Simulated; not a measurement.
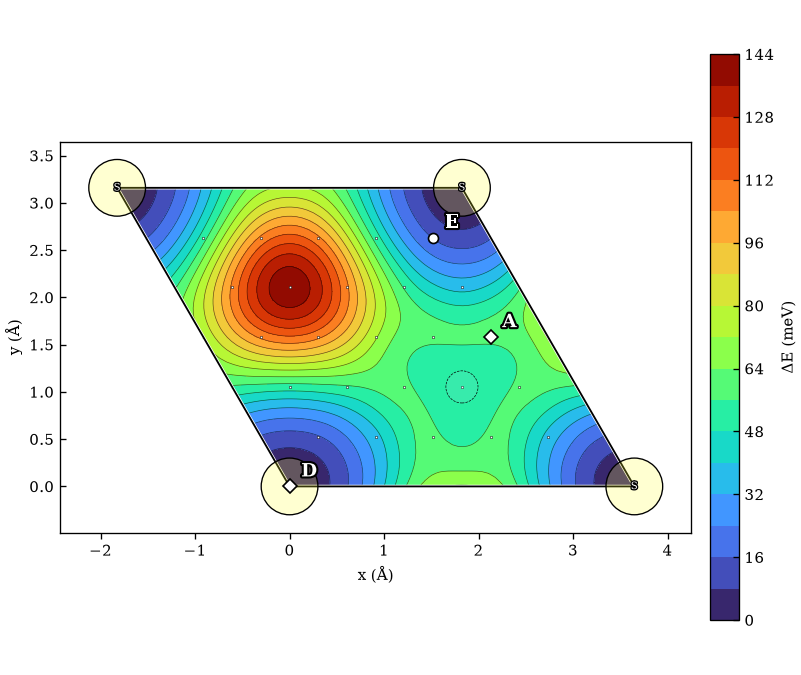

Ag on a two-dimensional sheet of ZrS₂ (1T type) (3 atoms of substrate and one adsorbate in a 1 × 1 cell). Ag is moved over the surface cell; relaxed at each place: the height of the adsorbate's atoms; substrate rigid; the origin of the map has the adsorbate above S3. Places are given modulo a cell vector. The map is drawn in real space over the plane of the surface. The scan uses a 6 × 6 grid; 10 points were computed and 26 follow by symmetry. Energies: meV, counted from the lowest grid point. With one adsorbate in each 1 × 1 cell, its nearest image is 3.6 Å away, so neighbouring adsorbates interact. Computed with DFT PBE+D3(BJ), scalar-relativistic, plane waves, PAW. Settings: cutoff 420 eV, k-mesh 9×9×1, gaussian smearing 0.05 eV, spin-polarised.

The picture shows filled contours, dots at the grid points, labelled circles for the atoms of the top layer and small ones for the second layer, the outline of one cell of the plane, lettered points. Between grid points the surface is interpolated.

Q: Is D the lowest point of the computed grid?

A: Yes. D, at the top site over a surface S atom, (0/6, 0/6) of the cell vectors, has the lowest energy of the grid.

Q: Rank the lettered points by energy, lowest first.

A: D (0 meV), E (15 meV), A (57 meV).

Q: What kind of point is each of A, D: minimum, saddle, maximum or slope?

A: A: saddle point; D: minimum. (In these two coordinates alone; a stationary point may lie a little off the grid point.)

PAW datasets: the set soft_1.

The run behind this (4 atoms in its input) took 6.4 min of wall time on one thread of AMD EPYC 9R45 (Zen 5). Command: `dft run input.yaml --threads 1 --pin off --max-ram 3072MiB --backend cpu --events-out ev --progress --plain --runs-dir out`. The host was shared, so the time is rough. The program was a development build.
